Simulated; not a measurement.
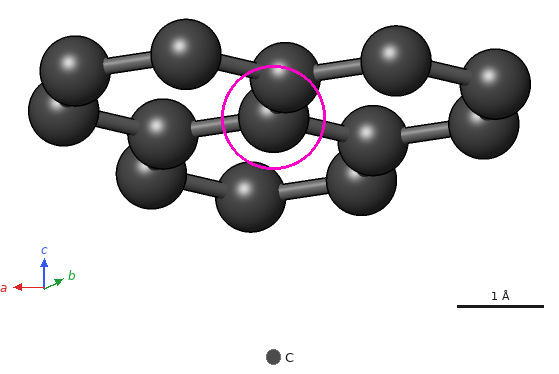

Perfect C. Style: ball-and-stick. Shown: the atoms within 3.3 Å of one point, from a free direction.

The calculation used DFT PBE+D3(BJ), scalar-relativistic, plane waves, PAW. Set-up: plane-wave cutoff 420 eV; k-point mesh 7 × 7 × 7; occupations gaussian; smearing width 0.1 eV; no spin polarisation. The cell is small and the k-mesh coarse, so the numbers are rough. The axes drawn are those of the host's conventional cell.

A carbon atom is replaced by silicon at the ringed place, in charge state 0. The supercell has 18 sites, and the atoms are relaxed at the host's cell.

Predict the relaxed surroundings of the defect.

Answer. In the host the C atom has 3 C at 1.42 Å; the Si atom ends with 3 C at 1.75 Å. Of the host's atoms, a carbon atom moves furthest from its site, by 0.30 Å. The Si atom itself moves 1.04 Å from where it was put. Relaxing the atoms from the host's sites lowers the energy by 7.17 eV. At a tolerance of 0.02 Å the relaxed supercell has space group R3m.

The relaxed defect, seen from the same direction:

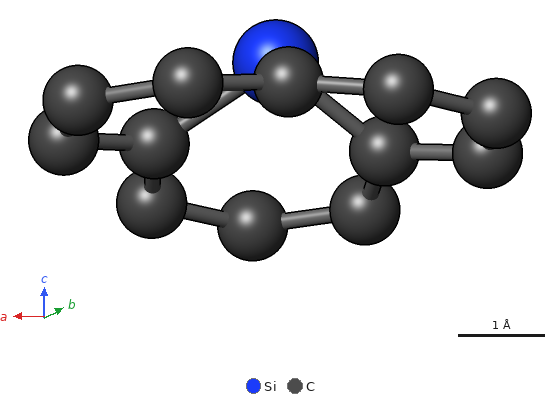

Wall time of the runs with 18 atoms in the input, where recorded: PBE+D3(BJ) single point, 6 s on 4 threads of Arm Neoverse V2; PBE+D3(BJ) relaxation, 2.4 min on 4 threads of Intel Xeon Platinum 8124M (Skylake/Cascade Lake). This isn't a like-for-like benchmark. The machines were shared, so the times are rough. The program was a development build.
